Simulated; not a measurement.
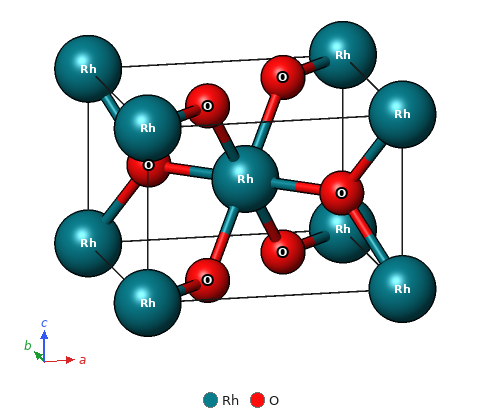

Crystal structure, ball-and-stick style, seen slightly off an axis. Atoms at the boundary of the conventional unit cell (the box) are drawn once for each face, edge or corner they touch. Cell: a = 4.53 Å, b = 4.53 Å, c = 3.11 Å, α = 90.00°, β = 90.00°, γ = 90.00°.

It goes back to a structure as deposited in the Crystallography Open Database. Earlier steps of the study may have refined or changed the cell and positions. The program was used for an electronic-structure calculation on it.

Explain the picture.

Answer. Formula: RhO2. The atoms follow space group P4_2/mnm (No. 136); the Bravais lattice is primitive tetragonal. Structure type: rutile. In the cell are 2 Rh, 4 O, which makes 2 formula units. Each Rh atom is coordinated by six O in a distorted octahedral arrangement at about 2.0 Å. O bonds to three Rh at about 2.0 Å. Some metal-metal contacts may not be counted. The bonds build a three-dimensional framework.

Setup: unnamed code, DFT PBE, scalar-relativistic, plane waves, PAW; a basis cut at 420 eV, an 8×8×12 grid in reciprocal space, Gaussian smearing of 0.1 eV, no spin polarisation.

Is the electronic structure metallic or gapped?

Answer. No gap: in this calculation bands cross the Fermi level.

What are the atomic charges by Bader's partition?

Answer. Rh +1.61 e; O -0.80 e.

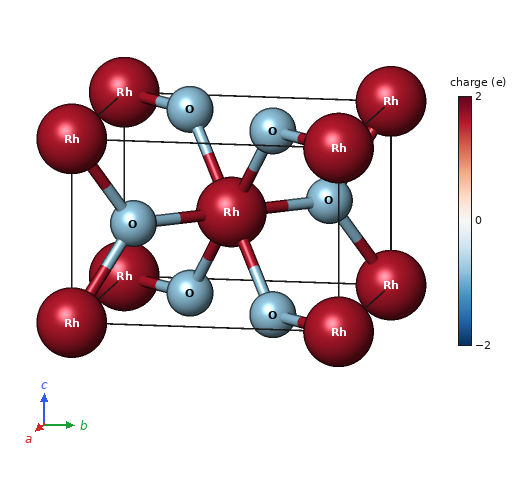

The atoms coloured by those charges. The run's cell of 6 atoms is drawn.

Is this the optimised geometry for these settings?

Answer. Yes. All forces vanish to within 0.01 eV/Å. The pressure is 0.0 GPa, close to zero.

Run time: the PBE single point behind this (6 atoms in its input) took 87 s on one thread of Arm Neoverse V2. Launch command: `dft run input.yaml --threads 1 --pin off --max-ram 2560MiB --backend cpu --events-out ev --progress --plain --runs-dir out`. The host was shared, and the program was a development build.
